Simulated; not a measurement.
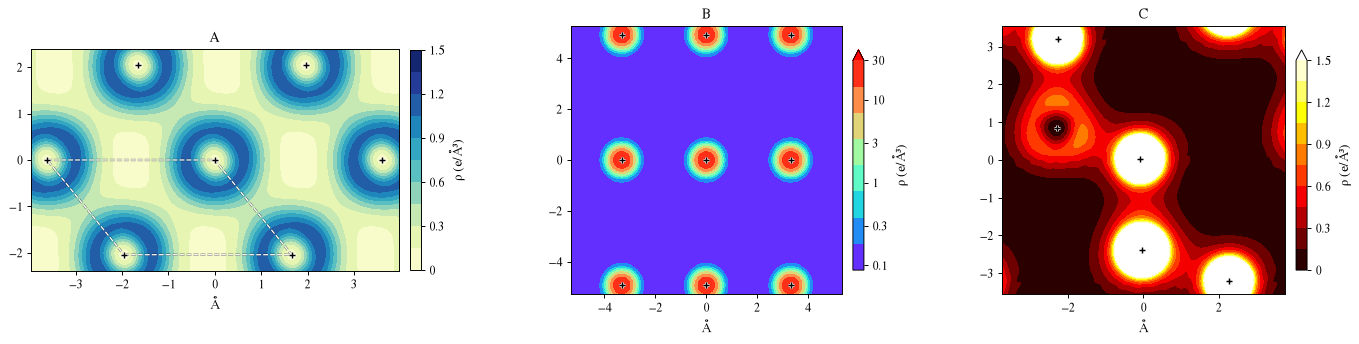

The valence electron density of 3 systems, each on a plane through atoms (crosses mark nuclei in the plane).

All numbers below come from DFT PBEsol, scalar-relativistic, plane waves, PAW.

System 1: Ga2AsP, the (11̄0) plane of the conventional cell. Space group P1; a structure from a database of computed crystals, not necessarily the ambient phase; changed on purpose from its base cell (one atom moved); not relaxed (largest force 0.4 eV/Å).

```
Ga P As
1.0
     3.93022    0.00000    0.00000
     1.96511   -3.40367    0.00000
     1.96511   -1.13456   -6.41726
Ga P As
2 1 1
Direct
  0.99756 0.99756 0.00733
  0.50249 0.50249 0.49253
  0.63647 0.62502 0.12494
  0.12493 0.12493 0.62520
```

System 2: Mg, the (100) plane of the conventional cell. Space group P6₃/mmc; a structure from a database of computed crystals, not necessarily the ambient phase; changed on purpose from its base cell (strained, and its atoms moved where the space group lets them).

```cif
data_structure
_symmetry_space_group_name_H-M 'P 1'
_symmetry_Int_Tables_number 1
_cell_length_a 3.3221
_cell_length_b 3.3221
_cell_length_c 9.8621
_cell_angle_alpha 90.000
_cell_angle_beta 90.000
_cell_angle_gamma 120.000
_cell_volume 94.26
loop_
_atom_site_label
_atom_site_type_symbol
_atom_site_fract_x
_atom_site_fract_y
_atom_site_fract_z
_atom_site_occupancy
Mg1 Mg 0.00000 0.00000 0.00000 1
Mg2 Mg 0.33333 0.66667 0.25000 1
Mg3 Mg 0.00000 0.00000 0.50000 1
Mg4 Mg 0.66667 0.33333 0.75000 1
```

System 3: Br, the (010) plane of the conventional cell. Space group C2/m; a structure from a database of computed crystals, not necessarily the ambient phase; changed on purpose from its base cell (strained and moved within a subgroup); computed pressure about 5 GPa in this cell; computed without spin polarisation.

### Which map belongs to which system?

Panel A is system 3, Br: the plane holds Br. Br–Br (2.63 Å): ρ at the midpoint is about 0.39 e/Å³. Panel B is system 2, Mg: the plane holds Mg. Mg–Mg (3.32 Å): ρ is about 0.09 e/Å³ halfway. Panel C is system 1, Ga2AsP: the plane holds Ga, P and As. Ga–P (2.35 Å): ρ is about 0.55 e/Å³ halfway.

Timing: 3 timed runs behind this (PBEsol single point) took 18 s to 3.7 min of wall time each, on one thread (processor not recorded). Launch command: `dft run input.yaml --threads 1 --pin off --max-ram 1331MiB --backend cpu --events-out ev --progress --plain --runs-dir out`. The program was a development build.
